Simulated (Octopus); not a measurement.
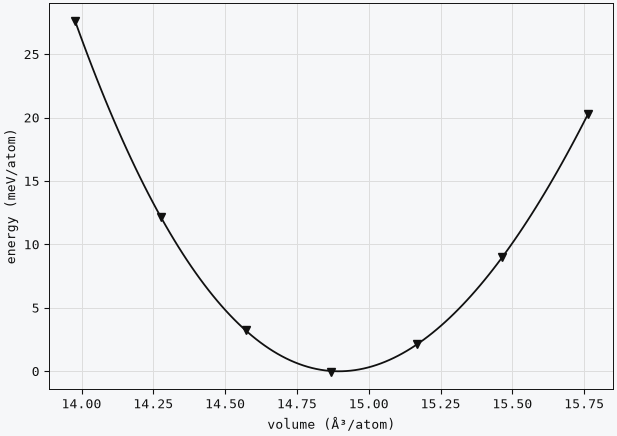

The picture above shows the energy against volume.

Calculation (Octopus 16.4): DFT on a real-space grid with pseudopotentials, no spin polarisation; energies at scaled volumes of the given cell, shape and fractions fixed, counted from the fit's minimum, third-order Birch-Murnaghan fit. Level: PBE.

For which of these solids was it computed?
A. Nb, Fm-3m (No. 225)
B. HRh, Fm-3m (No. 225)
C. TiS, P-6m2 (No. 187)
D. SiC, F-43m (No. 216)

Answer. C, TiS: energy from −0.02 meV/atom to 27.61 meV/atom, V0 14.9 Å³/atom, B0 141 GPa. The others give: Nb, energy from 0.72 meV/atom to 45.32 meV/atom, V0 18.7 Å³/atom, B0 165 GPa; SiC, energy from 0.47 meV/atom to 41.95 meV/atom, V0 10.49 Å³/atom, B0 218 GPa; HRh, energy from −0.17 meV/atom to 37.88 meV/atom, V0 8.281 Å³/atom, B0 232 GPa.

For TiS, limits of the calculation: the atomic fractions, and in a volume scan the shape, are frozen while scaling, which makes layered, chain and framework solids too stiff.

Time and hardware: 32 timed runs behind this (PBE equation of state) took 2.6 to 41 min of wall time each (median 3.6 min), on one thread of various Arm Neoverse and Intel Xeon processors. The hosts were shared with other jobs.
